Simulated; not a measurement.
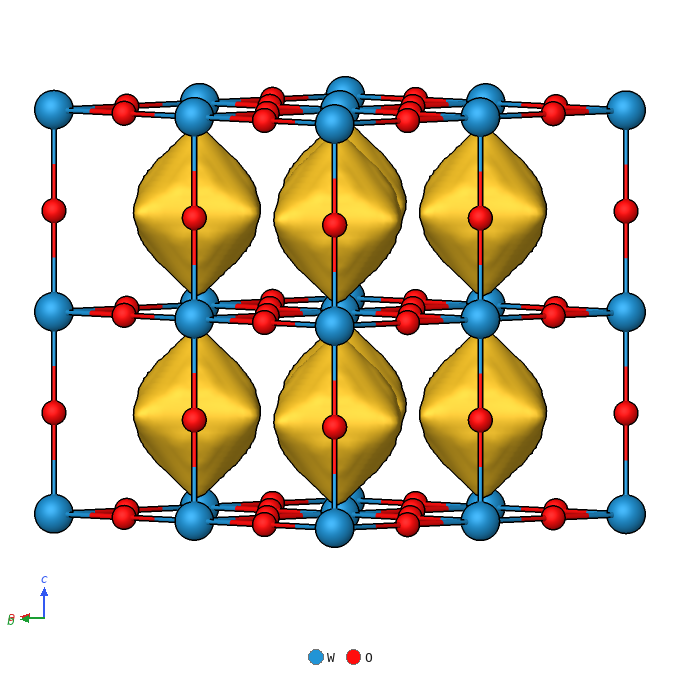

Bond-valence mismatch map for Li+ in WO3 (Pm-3m): the yellow surface encloses the points where |V − 1| < 0.15 v.u. (2×2×2 cells, view from a free direction). Pale faces close the region where the drawn box cuts it.

At each point the valence sum V of a Li+ ion is computed from the anions within 5 Å (s = exp((R0 − d)/b), R0 fitted to published crystal structures with b = 0.37 Å; R0: Li+–O 1.449 Å). Points too close to the other cations are excluded (2.1 Å from W). Li+ is a guest here, not part of the formula. This is an empirical screen for pathways, not an energy calculation.

The cell is taken from the input geometry of an electronic-structure calculation (not necessarily at equilibrium).

```
CELL_PARAMETERS angstrom
3.82613 0.00000 0.00000
0.00000 3.82613 0.00000
0.00000 0.00000 3.82613
ATOMIC_POSITIONS crystal
W 0.00000 0.00000 0.00000
O 0.00000 0.00000 0.50000
O 0.00000 0.50000 0.00000
O 0.50000 0.00000 0.00000
```

How are the low-mismatch regions connected?

No path at this level: the regions are isolated pockets that do not connect across cells.

At which mismatch do paths open?

From a mismatch of about 0.20 v.u. the regions form a three-dimensional network. These are grid estimates, good to about 0.1 v.u.

The PBE single point behind this (4 atoms in its input) took 41 s of wall time on one thread of Arm Neoverse V2. The command was `dft run input.yaml --threads 1 --pin off --max-ram 2560MiB --backend cpu --events-out ev --progress --plain --runs-dir out`. The host was shared, so the time is rough. The program was a development build.
